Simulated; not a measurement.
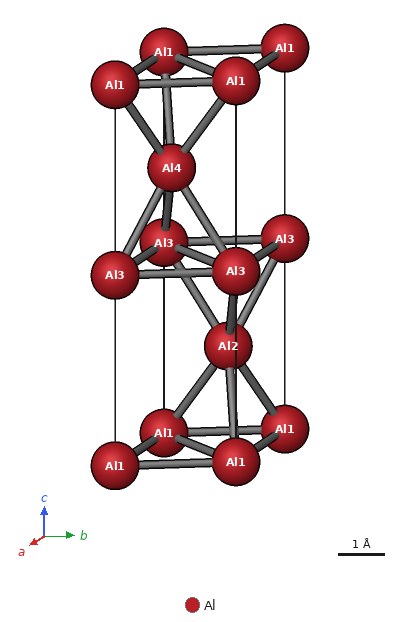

Figure 1. The input geometry (ball-and-stick view of the cell of the calculation, seen slightly off an axis; atoms are numbered from 1 in the order of the input). Near neighbours in the crystal (not all of them lie inside the picture): Al has 12 Al at 2.66 Å.

Phonon calculation, with input and output: Al

- system: Al (P6₃/mmc, 4 atoms in the cell)
- method: DFT LDA, scalar-relativistic, plane waves, PAW, no spin polarisation

The structure derives from a Materials Project entry. It belongs to a series of runs on one base structure; here: zone-centre phonons at 22 GPa. Figures and captions count atoms from 1; the log counts them from 0 in places.

Log
```
Engine: dft, x86_64-unknown-linux-gnu
Pseudopotentials: kind: paw
Pseudopotential: Al, paw, valence charge 3, recommended cutoff 420 eV (normal), Al.paw
Functional definition: SPW92
  exchange = slater_x
  correlation = pw_c
Crystal: 4 atoms, lattice volume = 53.131 Å³
Basis set: ecut = 420 eV, 1079 PW (Γ), exchange–correlation on 36×36×120 points (8 copies of the dense FFT grid, shifted against one another)
Bands: 10, of which v1, the nominal top of the filled ones, is band 6 counted from 1 (5 counted from 0)
Symmetry: 24 space group operations
k-points: 524 of 1944 (irreducible under 2 space group operations, time reversal used)
Non-local potential: Al, projectors of the file, l = 0: 2, l = 1: 2, l = 2: 1
PAW form: soft (Blöchl's): semilocal exchange-correlation on the pseudo side does not see the compensation charge
PAW frozen core: Al, regenerated for the run's functional, and the local potential with it (the file was generated under x = pbe(κ = 0.804, μ = 0.2195149727645171), c = pbe(β = 0.06672455060314922))
PAW one-centre angular grid: Al, 110 points (default); XC on 64 Gauss nodes
Initial density: superposition of atomic densities (neutral atoms: chi_scale 0, normalization atom), corrected by the library's trained network
Initial wavefunctions: pseudopotential atomic-orbital guess
Functional: x = slater, c = lda
SCF iter   1: F=—  HF=-2050.914135 eV  |F-HF|=—  |Δ(HF+E_count)|=         —  Δρ=4.94e-3  dr2=1.26e-2  ethr=1.77e-3  ⟨swp⟩=7.1  Hψ=100490  notcnv=0  defer=42
automatic band count: the SCF goes on with 14 bands, as 10 were too few: the levels above may hold too much charge
preconditioner: auto → none  [metal: Δε(μ)=0.024 eV  Ē_g=10.185 eV  σ=0.150 eV  W_gap=0.04  n_scr=4 (ndim 8)  ℏωp=17.6 eV  f_vac=0.000  D(μ)=1.34/eV (n_scr^D=4)  sad-step TF]
SCF iter   2: F=—  HF=-2050.910790 eV  |F-HF|=—  |Δ(HF+E_count)|=   3.34e-3  Δρ=3.10e-3  dr2=5.11e-3  ethr=1.05e-4  ⟨swp⟩=1.0  Hψ=11534  notcnv=0  defer=38
SCF iter   3: F=—  HF=-2050.908570 eV  |F-HF|=—  |Δ(HF+E_count)|=   2.22e-3  Δρ=1.75e-4  dr2=2.98e-5  ethr=4.26e-5  ⟨swp⟩=2.0  Hψ=10018  notcnv=0  defer=38
SCF iter   4: F=—  HF=-2050.908560 eV  |F-HF|=—  |Δ(HF+E_count)|=   1.04e-5  Δρ=7.27e-5  dr2=1.03e-5  ethr=2.48e-7  ⟨swp⟩=2.0  Hψ=8996  notcnv=0  defer=38
SCF iter   5: F=—  HF=-2050.908557 eV  |F-HF|=—  |Δ(HF+E_count)|=   3.10e-6  Δρ=5.17e-6  dr2=2.96e-8  ethr=8.57e-8  ⟨swp⟩=2.2  Hψ=8926  notcnv=0  defer=38
SCF iter   6: F=—  HF=-2050.908557 eV  |F-HF|=—  |Δ(HF+E_count)|=   4.81e-7  Δρ=4.17e-7  dr2=3.76e-11  ethr=2.47e-10  ⟨swp⟩=2.4  Hψ=9691  notcnv=0  defer=38
SCF iter   7: F=-2050.908557 eV  HF=-2050.908557 eV  |F-HF|=0.00e0  |Δ(HF+E_count)|=  2.68e-11  Δρ=3.64e-8  dr2=6.04e-13  ethr=1.00e-12  ⟨swp⟩=7.5  Hψ=32666  notcnv=0
SCF 1 converged in 7 iterations: F = -2050.908557 eV  dr2 = 6.04e-13
  greatest PAW one-centre occupation: 0.471 electrons in one spin orbital (limit 2), on the Al atom at site 0 (counted from 0), in its partial waves of l = 0
DFPT response loops at Γ: preconditioner auto → Kerker (q_TF=auto, 2.129 Å⁻¹) (partly filled bands, converged f_vac=0.000); β = 1.00, the filter's whole step (`scf.mixing.beta` (0.50) is not read by the response loops under this deck's `scf.mixing.preconditioner`; to damp them name `kerker` or `kerker_dos`, under which they read `scf.mixing.beta`, and type it under 1.00, their step now; both keys bind the ground state too); Broyden in place of MSR1
SCF converged after 7 iterations
Free energy (F): -2050.908557 eV
Harris-Foulkes:  -2050.908557 eV  (|F-HF|=0.00e0)
Internal energy: -2050.809498 eV  (E = F + TS)
E sigma→0 (E₀):  -2050.859028 eV
Entropy (-TS):   -0.099059 eV (-24.765 meV/atom)
Fermi energy:    10.142776 eV
--- Per-component energies (eV) ---
  E_band       = 61.687726
  E_kinetic    = 105.944720
  E_local      = 50.421529  (includes V_loc(G=0)·N_el)
  E_nonlocal   = 46.501506
  E_hartree    = 0.649251
  E_xc         = -163.526126
  E_vxc        = -124.885099  (∫ρ·V_xc dr)
  E_paw        = -1774.923394  (= ΣΔE_a)
  E_vpaw       = -17.593415  (= ΣTr[D̂ρ^β])
  E_aug_tail   = -0.000018  (compensation charges beyond the density's cutoff)
  E_ewald      = -316.099833
  E_core_change = 0.222866  (= ΣΔE_core)
  E_smearing   = -0.099059  (= −TS)
  E_closure    = 0.000000  (closes the sum)
  Σ components = -2050.908557   (vs F -2050.908557, Δ=0.00e0)
--- Band table (eV; the first three rows and the last of 524) ---
  k-point 0: bands = ["-2.4960", "-0.5673", "-0.5650", "4.7182", "5.4126", "13.9561", "13.9730", "22.3429", "22.3429", "22.4606", "22.4606", "23.2376", "23.2376", "23.2777"]
  k-point 1: bands = ["-2.4419", "-1.1522", "0.1225", "3.8395", "6.3826", "12.2829", "15.7140", "22.3749", "22.3749", "22.4862", "22.4862", "22.7329", "23.1533", "23.1533"]
  k-point 2: bands = ["-2.2799", "-1.6341", "0.9117", "2.7792", "7.7168", "10.6771", "17.5183", "21.1504", "22.4626", "22.4626", "22.5475", "22.5475", "22.9871", "22.9871"]
  k-point 523: bands = ["2.6811", "3.9027", "5.0973", "8.0450", "8.8896", "9.6022", "9.7673", "10.5917", "11.1271", "12.2070", "13.1264", "14.6882", "15.9373", "16.9604"]
--- Phonons (Γ-DFPT): 4 representative perturbations + reference, on 524 of 1944 k-points (Σ response iterations 12) ---
  k mesh reduced under 2 symmetry operations, with k and −k counted as one. Each operation leaves every solved perturbation unchanged. A smaller set is not used because it would not reduce the number of displacements times k-points to solve
  ASR residual: 1.565e-5 → 0.000e0 eV/Å²; symmetrization residual: 3.306e-7 eV/Å²
  ASR residual per site (eV/Å²): 7.45e-6 1.56e-5 7.45e-6 1.56e-5
  Γ frequencies (cm⁻¹): 0.00 0.00 0.00 128.01 128.01 153.56 153.56 203.88 203.88 314.78 316.48 443.54
  non-analytic LO–TO correction: not included (Born effective charges unavailable; polar crystals: no LO–TO splitting at Γ)
```

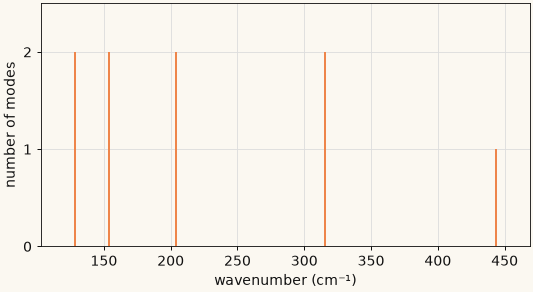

Figure 2. Optical phonons at the zone centre (no LO–TO term); neighbouring modes closer than 3 cm⁻¹ are counted in one stick. 9 modes from 128 to 444 cm⁻¹, none imaginary.

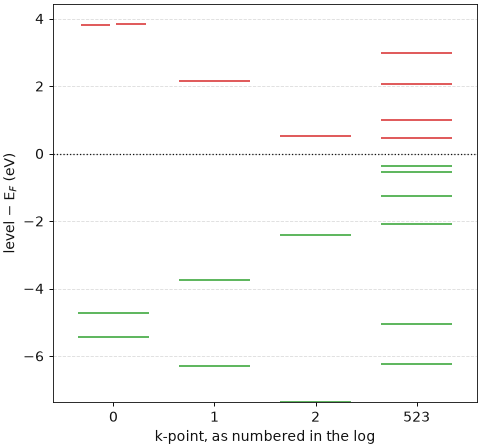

Figure 3. Kohn–Sham levels near the Fermi level (dotted) at the few k-points that the log prints; levels within 0.02 eV of each other stand side by side. The system is metallic on the full mesh.

The run was set up as follows.

Input file
```yaml
crystal:
  lattice:
    - [2.6550423864, 0.0, 0.0]
    - [-1.3275211932, 2.2993341547, 0.0]
    - [0.0, 0.0, 8.7031864688]
  atoms:
    - { symbol: Al, position: [0.0, 0.0, 0.0] }
    - { symbol: Al, position: [0.3333333333, 0.6666666667, 0.25] }
    - { symbol: Al, position: [0.0, 0.0, 0.5] }
    - { symbol: Al, position: [0.6666666667, 0.3333333333, 0.75] }
basis:
  ecutwfc: 420
kpoints:
  mp_grid: { grid: [18, 18, 6] }
hamiltonian:
  xc: lda
scf:
  occupations: { method: fermi_dirac, width: 0.15 }
output:
  eigenvalues: true
phonons:
  method: dfpt
  eigenvectors: true
```

Command:
```bash
dft run input.yaml --threads 1 --pin off --max-ram 3072MiB --backend cpu --events-out ev --progress --plain --runs-dir out
```

Summary

```tsv
quantity	value
outcome	converged
space group (tolerance 0.01 Å)	P6₃/mmc (194)
electrons treated	12
free energy	−2050.9086 eV
Fermi energy	10.143 eV
gap on the k-point mesh	none (metallic)
hardware	1 thread of Intel Xeon @ 2.50GHz (Skylake/Cascade Lake), 64 GiB of memory available, shared host
wall time	1.8 min
peak memory	1.4 GiB
```

Remarks

Results are sensitive to the k-point mesh.
